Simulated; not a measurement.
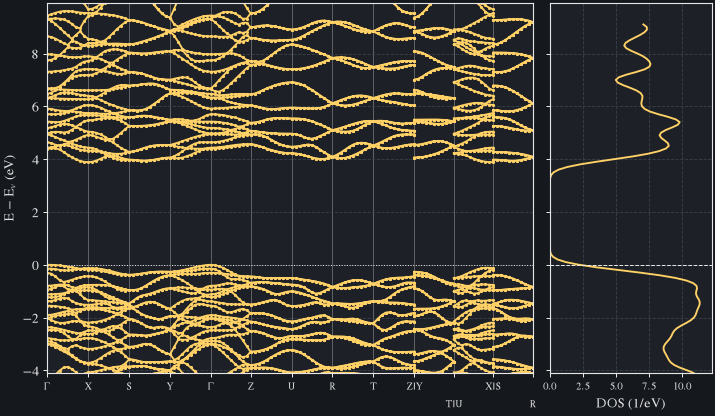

Band structure and density of states. Energies are counted from the top of the valence band. The DOS curve is built from the levels of the k mesh with Gaussians 0.55 eV wide, which also blur the band edges; ripples of that width can come from the mesh.

Q: Which Bravais lattice do the labels of the path belong to?

A: A primitive orthorhombic lattice: the path Γ–X–S–Y–Γ–Z–U–R–T–Z|Y–T|U–X|S–R runs through the special points of its Brillouin zone.

System: ZrO$_{2}$, space group Pca2_1, 12 atoms in the cell.

Space group Pca2_1 (No. 29). a = 5.260 Å, b = 5.068 Å, c = 5.077 Å, α = 90.00°, β = 90.00°, γ = 90.00°
```csv
atom,site,symmetry,x,y,z
Zr,4a,1,0.5300,0.7330,0.2500
O,4a,1,0.7290,0.4630,0.5000
O,4a,1,0.8610,0.9320,0.3940
```

Level of theory: PBE, PseudoDojo standard (PBE files), no spin polarisation, no spin-orbit coupling, 5×5×5 k mesh, 1143 eV cutoff.

Q: Metal, semiconductor or insulator, and what is the gap?

A: The material is gapped. The gap along this path is 3.88 eV and indirect, from the valence-band top at Γ to the conduction-band bottom at X; the smallest direct gap is 4.00 eV, between U and X. At S the lowest conduction band lies only 0.09 eV higher.

Q: What are the direct gaps at S, U and Y?

A: The direct gaps are 4.36 eV at S, 4.72 eV at U and 4.33 eV at Y.

Q: How many bands meet at the valence-band top?

A: The top valence level at Γ is a single band, not degenerate (spin aside). The next level lies only 0.14 eV lower.

Q: How much do the top valence band and the lowest conduction band disperse along the path?

A: The top valence band spans 0.8 eV and the lowest conduction band 0.7 eV.

LDA, GGA and most meta-GGA functionals understate gaps. The cell is at 6 GPa in this functional. The usual form of ZrO2 is monoclinic. In reduced coordinates of the cell that was run, X is (0, 0.5, 0), S is (0, 0.5, 0.5), Y is (0, 0, 0.5), Z is (0.5, 0, 0), U is (0.5, 0.5, 0), R is (0.5, 0.5, 0.5) and T is (0.5, 0, 0.5).

Time and hardware: the PBE band structure behind this (12 atoms in its input) needed 3.4 min on 4 threads of Arm Neoverse N1, with a peak memory of 3.4 GiB. Launch command: `dft run input.yaml --threads 4 --pin off --max-ram 11264MiB --backend cpu --events-out ev --progress --plain --runs-dir out`. The host was shared, so the time is rough. The program was a development build.
